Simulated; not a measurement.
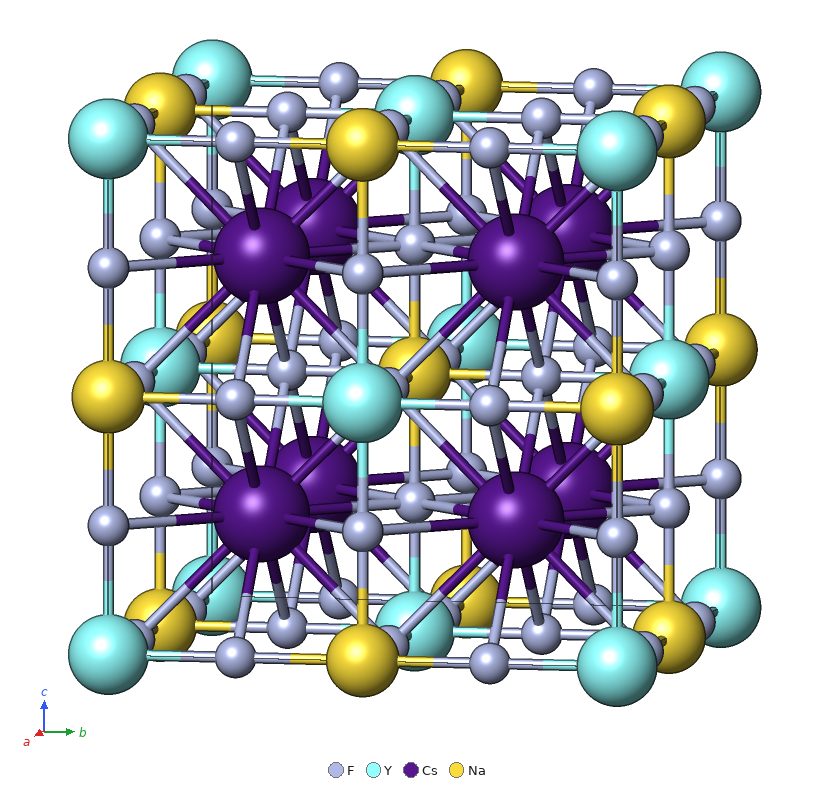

Ball-and-stick representation of a periodic structure, projected slightly off an axis. The conventional unit cell is outlined; an atom on or near a face, edge or corner is repeated at each equivalent position. Cell: a = 9.14 Å, b = 9.14 Å, c = 9.14 Å, α = 90.00°, β = 90.00°, γ = 90.00°.

About the cell: it is a structure as deposited in the Crystallography Open Database, scaled to 102.0 % of the listed volume, and it is unrelaxed. A calculation with the program used it as input.

Describe the arrangement of the atoms.

Answer. The structure is one of Cs2NaYF6. The structure has Fm-3m (No. 225) symmetry and a face-centred cubic lattice. The prototype is double perovskite (elpasolite, K₂NaAlF₆ type). Counting shared atoms by their share gives 8 Cs, 4 Na, 4 Y, 24 F, or 40 atoms. F bonds to four Cs, one Y and one Na in a distorted octahedral arrangement (about 3.2 Å to Cs, 2.3 Å to Y, 2.3 Å to Na). Y is surrounded by six F in an octahedral arrangement at about 2.3 Å. The coordination shell of Cs holds twelve F in a cuboctahedral arrangement at about 3.2 Å. Na bonds to six F in an octahedral arrangement at about 2.3 Å. With all bonds counted the structure is a three-dimensional framework. Leaving out the bonds to Cs and Na, what remains is separate YF6 groups.

Electronic-structure method: unnamed code, DFT, PAW plane waves, PBE. Parameters: 420 eV cutoff, k-points about 0.24 Å⁻¹ apart, Fermi-Dirac smearing of 0.1 eV, no spin polarisation.

How large a gap does the method give, if there is one?

Answer. An insulator at this level, with a gap of 6.88 eV on the k-mesh.

What are the atomic charges by Bader's partition?

Answer. Cs +0.89 e; Na +0.90 e; Y +2.31 e; F -0.83 e.

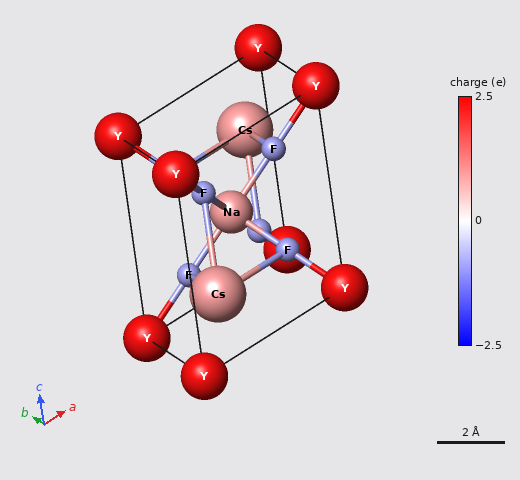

The atoms coloured by those charges. The run's cell of 10 atoms is drawn, so axes and origin can differ from the first picture.

Does the calculation find this structure at rest?

Answer. No. The largest force is 1.21 eV/Å, on F. The pressure is -2.0 GPa, so the cell would contract.

Run time: the run behind this (10 atoms in its input) took 60 s on one thread (processor not recorded). The program was a development build.
